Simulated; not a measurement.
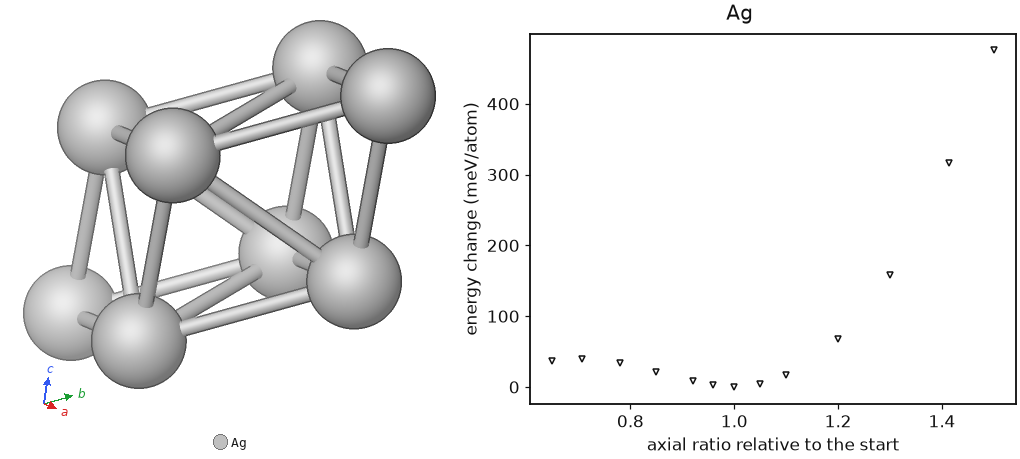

Plotted: energy change against relative axial ratio for Ag, space group Fm-3m (No. 225). The cell is drawn beside the plot.

Starting cell:
```
CELL_PARAMETERS angstrom
0.00000 2.04310 2.04310
2.04310 0.00000 2.04310
2.04310 2.04310 0.00000
ATOMIC_POSITIONS crystal
Ag 0.00000 0.00000 0.00000
```

Calculation: deformation of a crystal at fixed volume, lengths along the axis scaled against those across it, fractional coordinates fixed, by plane-wave density functional theory with PAW datasets, free energies less that of the undisturbed cell; scalar-relativistic. Level: PBE, no spin polarisation.

- wave cutoff: 420 eV
- k mesh: 22×22×22
- occupations: Gaussian
- smearing width: 0.15 eV
- k shift: (0, 0, 0) (mesh steps)
- start: as given
- path: tetragonal
- axis direction: (0, 0, 1) (Cartesian unit vector)

At which relative axial ratio is the energy change least?

Answer. The lowest computed point is at relative axial ratio 1.000 (0 meV/atom); the curve passes over a maximum at 0.707 (39 meV/atom) and turns down again towards the edge of the range.

Keep in mind: reference crystal is not relaxed.

Cost: 13 of the runs behind this (PBE single point) took 6.3 to 18 s of wall time each (median 17 s), on one thread of Arm Neoverse N1. Launch command: `dft run input.yaml --threads 1 --pin off --max-ram 2560MiB --backend cpu --events-out ev --progress --plain --runs-dir out`. The hosts were shared, so the times are rough. The program was a development build.
